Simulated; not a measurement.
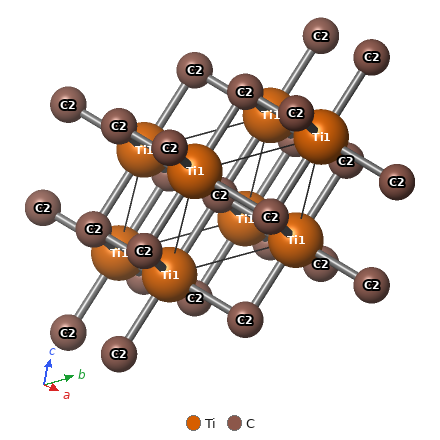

The system is TiC (Fm-3m, No. 225; 2 atoms in the cell); the picture shows the reference structure. The cell is strained homogeneously, by one strain along x and y and another along z, with fractional coordinates fixed (x, y and z along the cube axes). First axis: strain along x and y. Second axis: strain along z. The grid has 5 × 5 points. Points are written as (first, second). Energies: meV/atom, counted from the lowest grid point. The reference cell is the one listed in the database, not relaxed at this level. Method: DFT PBE, scalar-relativistic, plane waves, PAW. Settings: cutoff 420 eV, k-mesh 18×18×18, gaussian smearing 0.15 eV, no spin polarisation.

Its coordinates:

```
CELL_PARAMETERS angstrom
0.00000 2.16400 2.16400
2.16400 0.00000 2.16400
2.16400 2.16400 0.00000
ATOMIC_POSITIONS crystal
Ti 0.00000 0.00000 0.00000
C 0.50000 0.50000 0.50000
```

Range: strain along x and y from −3.0 to 3.0 %; strain along z from −3.0 to 3.0 %.

What will the energy surface look like?

Answer. The lowest grid point is at (0.0 %, 0.0 %). No other kind of well shows on this grid. The highest grid point, (−3.0 %, −3.0 %), lies 76.1 meV/atom above the lowest. Round the minimum the valley is somewhat tilted: raising strain along x and y shifts the best value of strain along z downwards (coupling k₁₂/√(k₁₁k₂₂) about 0.3).

```tsv
strain along z ↓, strain along x and y →	−3.0	−1.5	0.0	1.5	3.0
3.0	41.5	15.9	11.5	25.2	54.4
1.5	39.3	10.4	2.6	13.0	39.0
0.0	43.6	11.2	0.0	7.0	29.6
−1.5	55.4	19.5	4.7	8.2	27.5
−3.0	76.1	36.5	18.1	18.1	33.9
```

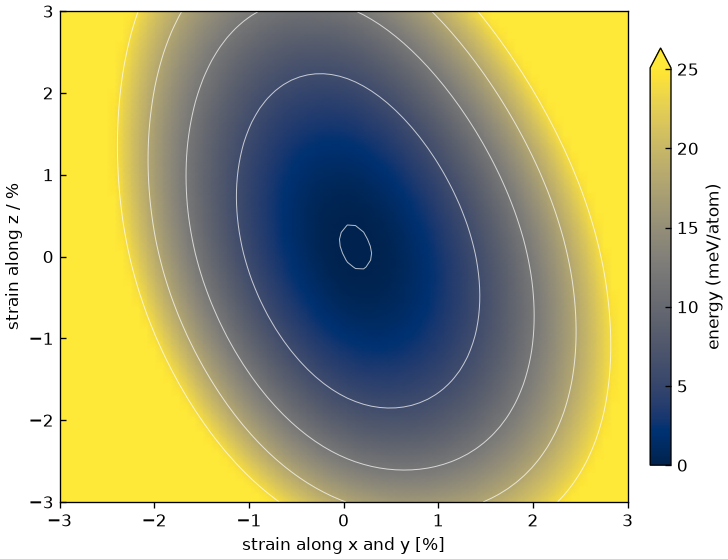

Drawn: a smooth colour map with a few white contour lines, one colour for all values above the top of the scale. Between grid points the surface is interpolated.
